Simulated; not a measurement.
Start from this file.

```xyz
15
Lattice="6.3755 0.0000 0.0000 -3.1877 5.5213 0.0000 0.0000 0.0000 7.8663" Properties=species:S:1:pos:R:3 pbc="T T T"
Rb    0.0000    3.6809    1.4341
I     0.0000    3.6809    5.2525
O    -1.8024    4.7215    7.0142
O     0.0000    1.5997    7.0142
O     1.8024    4.7215    7.0142
Rb    0.0000    0.0000    4.0562
I     0.0000    0.0000    0.0083
O     4.5731    1.0406    1.7699
O     3.1877    3.4401    1.7699
O     1.8024    1.0406    1.7699
Rb    3.1877    1.8404    6.6783
I     3.1877    1.8404    2.6304
O     1.3854    2.8810    4.3921
O     0.0000    5.2805    4.3921
O    -1.3854    2.8810    4.3921
```

Characterise the structure given above.

Answer. The formula is RbIO3. Its lattice is rhombohedral (trigonal R), its space group R3m (No. 160). In the cell are 3 Rb, 3 I, 9 O, which makes 3 formula units. Counting contacts within bonding distance, the coordination numbers are Rb 12, I 3 and O 5.

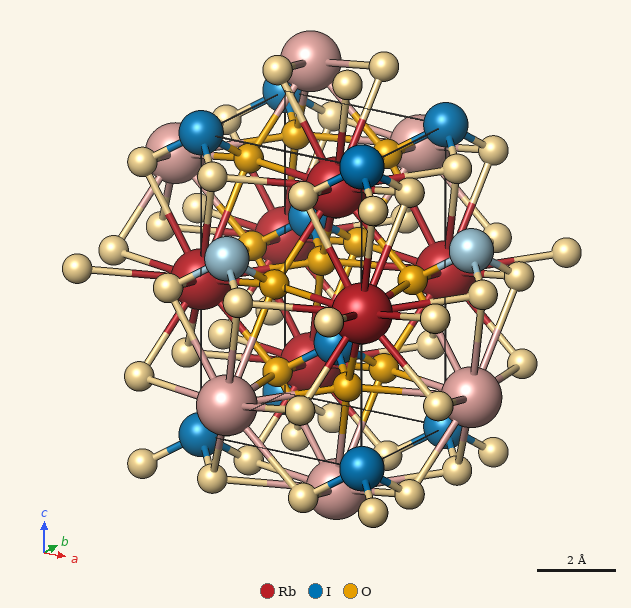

The image is a ball-and-stick drawing of a crystal, viewed slightly off an axis. The lines enclose the conventional unit cell; boundary atoms appear with their images. Atoms outside the box are added where they are bonded to one inside, in fainter colours. Colours: rubidium red, iodine blue, oxygen orange.

Provenance: a structure listed in the Materials Project. Earlier steps of the study may have refined or changed the cell and positions. It went into a calculation with the program.

At this level of theory the cell isn't at rest (force components up to 0.6 eV/Å), so its distances can differ from those at equilibrium, the more so the softer the solid.

Timing: the PBEsol single point behind this (5 atoms in its input) took 8.4 s on one thread of Intel Xeon at 2.7 GHz, with a peak memory of 0.37 GiB. Launch command: `dft run input.yaml --threads 1 --pin off --max-ram 2560MiB --backend cpu --events-out ev --progress --plain --runs-dir out`. The host was shared, and the program was a development build.
